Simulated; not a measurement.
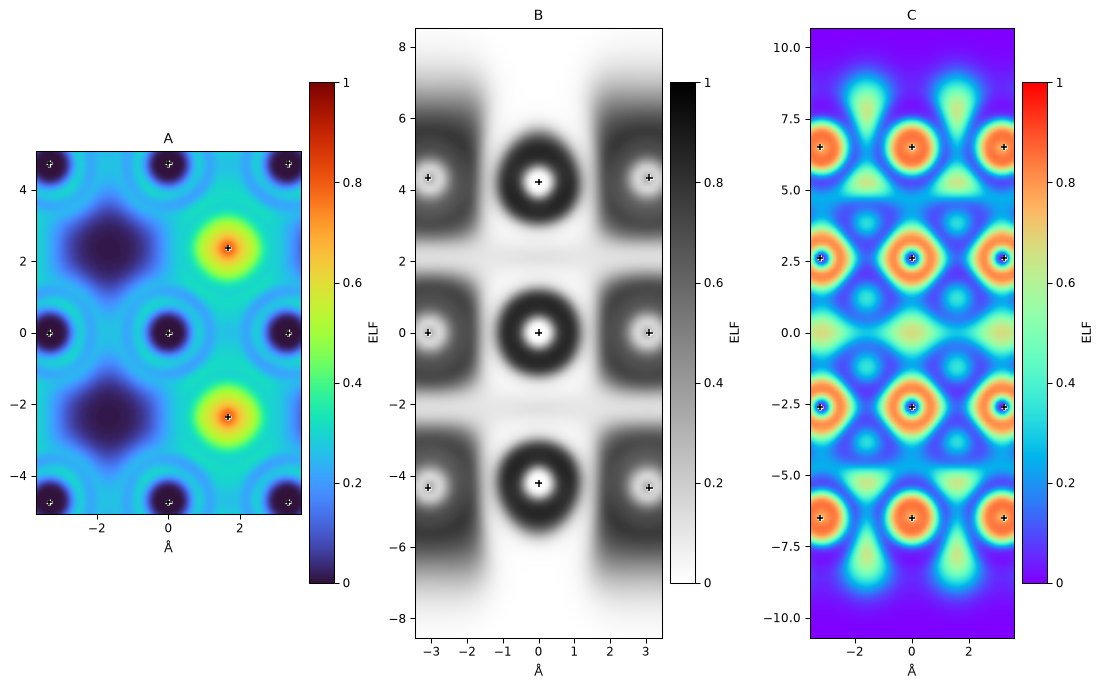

The electron localisation function of 3 systems, each on a plane through atoms (crosses mark nuclei in the plane).

Level of theory: DFT PBE, scalar-relativistic, plane waves, PAW.

System 1: Hf₃N₂ (slab), the (11̄0) plane of the calculation cell, a cut from vacuum to vacuum. 

System 2: LaAs (slab), the (100) plane of the calculation cell, a cut from vacuum to vacuum. Built by placing these elements on a known structure type.

System 3: In₂Au, the (011) plane of the conventional cell. Space group Fm-3m; computed without spin polarisation.

```
CELL_PARAMETERS angstrom
6.69470 0.00000 0.00000
0.00000 6.69470 0.00000
0.00000 0.00000 6.69470
ATOMIC_POSITIONS crystal
In 0.25000 0.25000 0.25000
In 0.75000 0.75000 0.25000
In 0.75000 0.25000 0.75000
In 0.25000 0.75000 0.75000
In 0.75000 0.25000 0.25000
In 0.25000 0.75000 0.25000
In 0.25000 0.25000 0.75000
In 0.75000 0.75000 0.75000
Au 0.00000 0.00000 0.00000
Au 0.50000 0.50000 0.00000
Au 0.50000 0.00000 0.50000
Au 0.00000 0.50000 0.50000
```

### Match each panel to its system.

Panel A is system 3, In₂Au: the plane holds In and Au. In–Au (2.90 Å): the ELF is about 0.30 at the midpoint (no shared electron pair shows on this line). Panel B is system 2, LaAs: the plane holds La and As. La–As (3.10 Å): the ELF is about 0.25 at the midpoint. Panel C is system 1, Hf₃N₂: the plane holds Hf and N.

Wall times: PBE cell relaxation (3 atoms), 4.6 s on 4 threads of Arm Neoverse V2; PBE relaxation (10 atoms), 3.3 min on 2 threads of Arm Neoverse V1; PBE single point (10 atoms), 7.5 min on 2 threads of Arm Neoverse V1. Each time covers all that its run computed. The hosts were shared with other jobs. The program was a development build.
